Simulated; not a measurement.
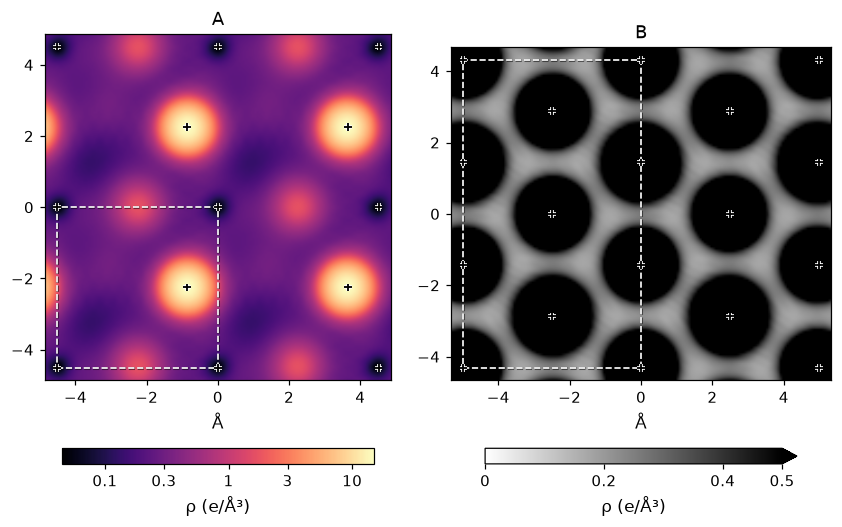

The valence pseudo-density of 2 systems, each on a plane through atoms (crosses mark nuclei in the plane).

All numbers below come from DFT PBEsol, scalar-relativistic, plane waves, PAW.

System 1: AgAu, the (001) plane of the conventional cell. Space group C2/m; a cell that goes back to a database of computed crystals (as listed there, or changed since), not necessarily the ambient phase.

```xyz
12
Lattice="4.0640 -2.0321 2.0321 0.0000 6.1031 6.1031 -4.0645 -2.0326 2.0326" Properties=species:S:1:pos:R:3 pbc="T T T"
Au   -2.0322    1.0182    3.0508
Au   -0.0003    3.0536    7.1184
Ag    0.0000    5.0830    5.0830
Ag    2.0320    1.0154    3.0475
Ag   -2.0322   -1.0163    1.0163
Ag   -0.0003    1.0192    5.0839
Au    0.0000    3.0516    3.0516
Au    2.0320   -1.0161    1.0161
Au   -2.0322    3.0523    5.0850
Au   -0.0003   -1.0153    3.0495
Ag    0.0000    1.0201    1.0201
Ag    2.0320    3.0556    5.0877
```

System 2: BeAu, the (100) plane of the conventional cell. Space group P2₁3; changed on purpose from its base cell (volume × 0.91, shape and atoms relaxed); computed pressure about 20 GPa in this cell.

**Match each panel to its system.**

Panel A is system 2, BeAu: the plane holds Be and Au. Be–Au (2.42 Å): ρ is about 0.48 e/Å³ halfway. Panel B is system 1, AgAu: the plane holds Ag and Au. Ag–Ag (2.87 Å): ρ is about 0.22 e/Å³ halfway.

Wall times: PBEsol relaxation (8 atoms), 16 s on 2 threads of AMD EPYC 7R43 (Zen 3); PBEsol cell relaxation (6 atoms), 4.4 min on one thread of Intel Xeon Platinum 8375C (Ice Lake). Launch command of the longer: `dft run input.yaml --threads 1 --pin off --max-ram 2560MiB --backend cpu --events-out ev --progress --plain --runs-dir out`. The times give a sense of scale, and aren't a controlled comparison. The hosts were shared, and the program was a development build.
